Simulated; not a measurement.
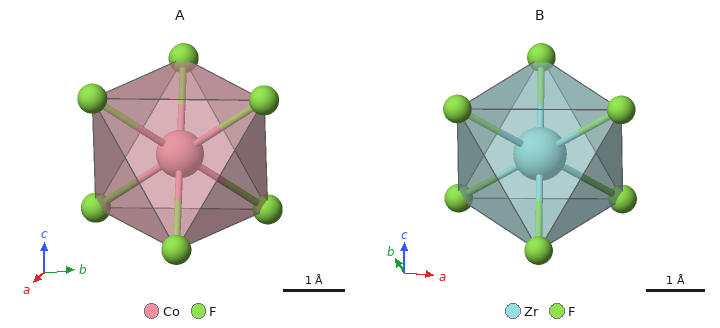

Coordination polyhedra in ZrCoF6 (R-3). Continuous shape measures are computed against ideal polyhedra (0 is ideal; above about 3 the distortion is strong). Origin: a calculation's input that goes back to an entry of the Crystallography Open Database (an earlier step may have relaxed or displaced it).

Question: Which coordination does each panel show?

Answer: A. CoF6: an essentially ideal octahedron (coordination number 6, S = 0.00; next best trigonal prism, S = 16.6); mean bond 2.02 Å.
B. ZrF6: an essentially ideal octahedron (coordination number 6, S = 0.00; next best trigonal prism, S = 16.7); mean bond 2.01 Å.

The PBE single point behind this (8 atoms in its input) needed 7.3 min of wall time on one thread of Intel Xeon at 2.7 GHz, with a peak memory of 2 GiB. The host was shared with other jobs. The program was a development build.
